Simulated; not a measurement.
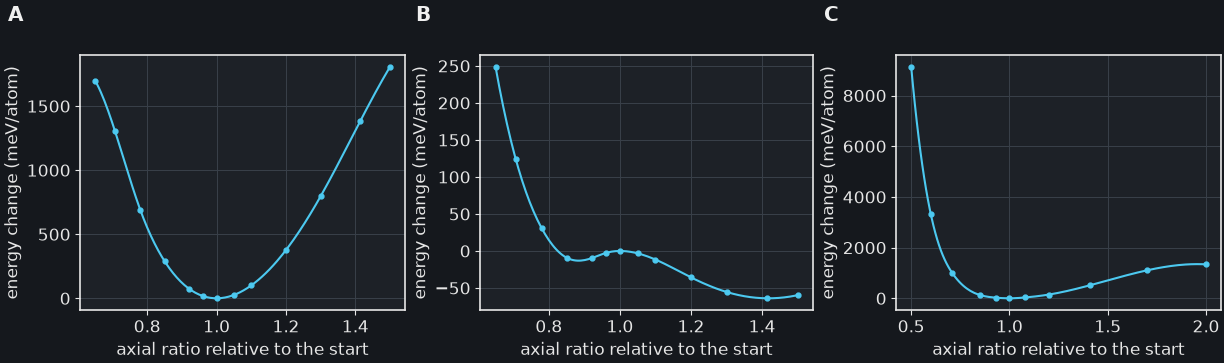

Each panel shows the energy change against relative axial ratio for one of these solids: HfO₂, Fm-3m (No. 225), 11.2 Å³/atom, path tetragonal; Ta, Im-3m (No. 229), 18.0 Å³/atom, path trigonal; Ti, Im-3m (No. 229), 17.7 Å³/atom, path tetragonal.

Computed with an electronic-structure code: deformation of a crystal at fixed volume, lengths along the axis scaled against those across it, fractional coordinates fixed, by plane-wave density functional theory with PAW datasets, free energies less that of the undisturbed cell, pressure positive in compression; scalar-relativistic. Level: r2SCAN, no spin polarisation.

Match the panels to the solids.

Answer. A is HfO₂ (energy change from 0 meV/atom to 1807 meV/atom); B is Ti (energy change from −64 meV/atom to 249 meV/atom); C is Ta (energy change from 0 meV/atom to 9132 meV/atom).

For HfO₂, limits of the calculation: gap closes along the scan on a mesh chosen for the insulator; reference crystal is not relaxed.

For Ta, limits of the calculation: atoms far too close at some points of the scan; reference crystal is not relaxed.

For Ti, limits of the calculation: reference crystal is not relaxed.

Run times: 37 of the runs behind this (r2SCAN single point) needed 4.6 to 67 s of wall time each (median 14 s), on one thread of various AMD EPYC, Arm Neoverse and Intel Xeon processors. Launch command: `dft run input.yaml --threads 1 --pin off --max-ram 2560MiB --backend cpu --events-out ev --progress --plain --runs-dir out`. The hosts were shared, and the program was a development build.
